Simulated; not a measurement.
System: TiAl₃, space group I4/mmm (No. 139).

Starting cell:
```xyz
8
Lattice="3.8240 0.0000 0.0000 0.0000 3.8240 0.0000 0.0000 0.0000 8.5638" Properties=species:S:1:pos:R:3 pbc="T T T"
Ti    0.0000    0.0000    0.0000
Ti    1.9120    1.9120    4.2819
Al    1.9120    1.9120    0.0000
Al    0.0000    1.9120    2.1410
Al    1.9120    0.0000    2.1410
Al    0.0000    0.0000    4.2819
Al    1.9120    0.0000    6.4229
Al    0.0000    1.9120    6.4229
```

One of the inputs:
```
crystal:
  lattice:
    - [3.8240007105, 0.0, 0.0]
    - [0.0, 3.8240007105, 0.0]
    - [0.0, 0.0, 8.563830076]
  atoms:
    - { symbol: Ti, position: [0.0, 0.0, 0.0] }
    - { symbol: Ti, position: [0.5, 0.5, 0.5] }
    - { symbol: Al, position: [0.5, 0.5, 0.0] }
    - { symbol: Al, position: [0.0, 0.5, 0.25] }
    - { symbol: Al, position: [0.5, 0.0, 0.25] }
    - { symbol: Al, position: [0.0, 0.0, 0.5] }
    - { symbol: Al, position: [0.5, 0.0, 0.75] }
    - { symbol: Al, position: [0.0, 0.5, 0.75] }
basis:
  ecutwfc: 500
kpoints:
  mp_grid: { grid: [10, 10, 4] }
hamiltonian:
  xc: r2scan
scf:
  occupations: { method: gaussian, width: 0.1 }
output:
  forces: true
  stress: true
  eigenvalues: true
  write_density: true
  write_potential: true
  elf: true
  volumetric_format: npy
```

Launched with:
```bash
dft run input.yaml --threads 1 --pin off --max-ram 2560MiB --backend cpu --events-out ev --progress --plain --runs-dir out
```

Calculation: energy, stress and cell of a relaxed crystal along a series of strains, atoms and what the cell freedom names relaxed within the symmetry; plane waves with PAW datasets, Γ-centred k mesh; energies extrapolated to zero smearing. Level: r2SCAN, no spin polarisation.

- wave cutoff: 500 eV
- k mesh: 10×10×4
- occupations: Gaussian
- smearing width: 0.1 eV
- strain kind: biaxial in the ab plane
- cell freedom: length and tilt of c free

Predict the energy change against strain. The strain takes the values −3, −2, −1, 0, 1, 2, 3 %.

The energy rises on both sides of the starting structure, which is therefore the lowest of these points. The energy change is 26.94 meV/atom at strain −3 % and 23.54 meV/atom at 3 %; the lowest computed point is at strain 0 % (0.00 meV/atom), and no other minimum shows. The solid is metallic at every point.

| strain (%) | energy change (meV/atom) |
| --- | --- |
| −3 | 26.94 |
| −2 | 11.51 |
| −1 | 2.69 |
| 0 | 0.00 |
| 1 | 2.97 |
| 2 | 11.05 |
| 3 | 23.54 |

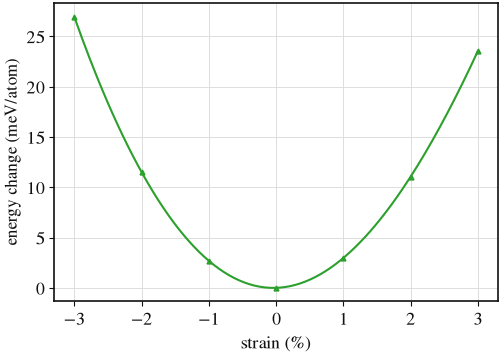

Wall times with 8 atoms in the input: r2SCAN single point, 28 s; r2SCAN cell relaxation (6 runs), 96 s to 1.8 min each. They ran on one thread of Intel Xeon Platinum 8488C (Sapphire Rapids). Each time covers all that its run computed. The hosts were shared, and the program was a development build.
